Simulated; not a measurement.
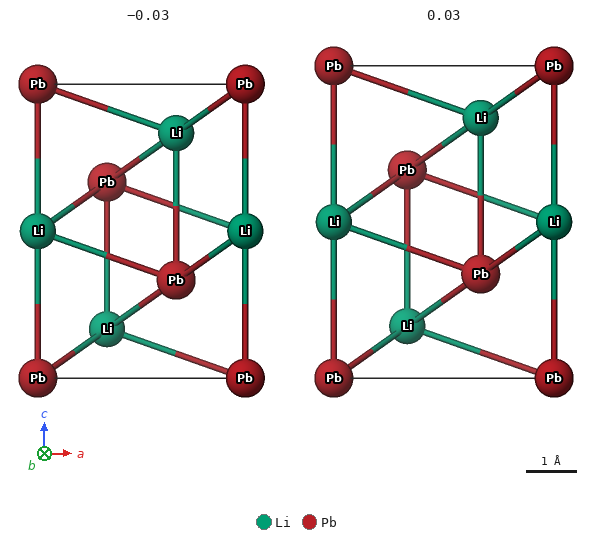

Crystalline LiPb (set up in R-3m), under equal strain along all axes (cell held, atoms fixed by symmetry), with energies (extrapolated to zero smearing) counted from the relaxed crystal, which is the row at zero. The picture shows the first and the last member. A ball-and-stick model of the cell of the calculation, seen along the b axis.

Computed with an electronic-structure code: DFT PBEsol, scalar-relativistic, plane waves, PAW. (plane-wave cutoff 420 eV; k-point mesh 12 × 12 × 6; occupations gaussian; smearing width 0.1 eV; no spin polarisation)

```csv
strain,energy (meV/atom),a (Å),c (Å)
−0.03,20.80,4.818,5.913
−0.02,8.65,4.868,5.974
−0.01,1.89,4.917,6.035
0.0,0.00,4.967,6.096
0.01,2.49,5.017,6.157
0.02,?,?,?
0.03,18.84,5.116,6.279
```

Q: Estimate the missing row from the others, and compare with the calculation.

A: A parabola through three neighbouring rows (0.0, 0.01, 0.03) gives, with Lagrange weights, (−0.3333)(0.00) + (1.0000)(2.49) + (0.3333)(18.84) = 8.77 meV/atom. The calculation gives 8.90 meV/atom (a = 5.066 Å, c = 6.218 Å). The estimate is 0.13 meV/atom too low. From the first member to the last: Li–Pb 2.957 → 3.139 Å.

The whole series:

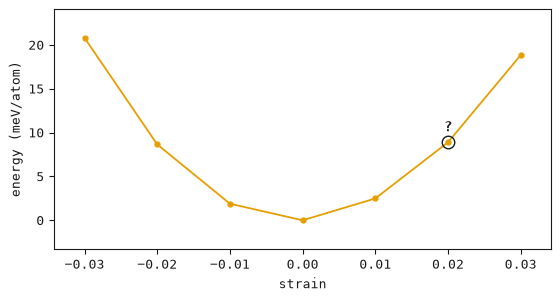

Whether another phase lies lower wasn't checked.

Time and hardware: 7 of the runs behind this (PBEsol single point; inputs of 6 atoms) took 24 to 32 s of wall time each (median 29 s), on one thread of Arm Neoverse V1. Launch command: `dft run input.yaml --threads 1 --pin off --max-ram 2560MiB --backend cpu --events-out ev --progress --plain --runs-dir out`. The hosts were shared, and the program was a development build.
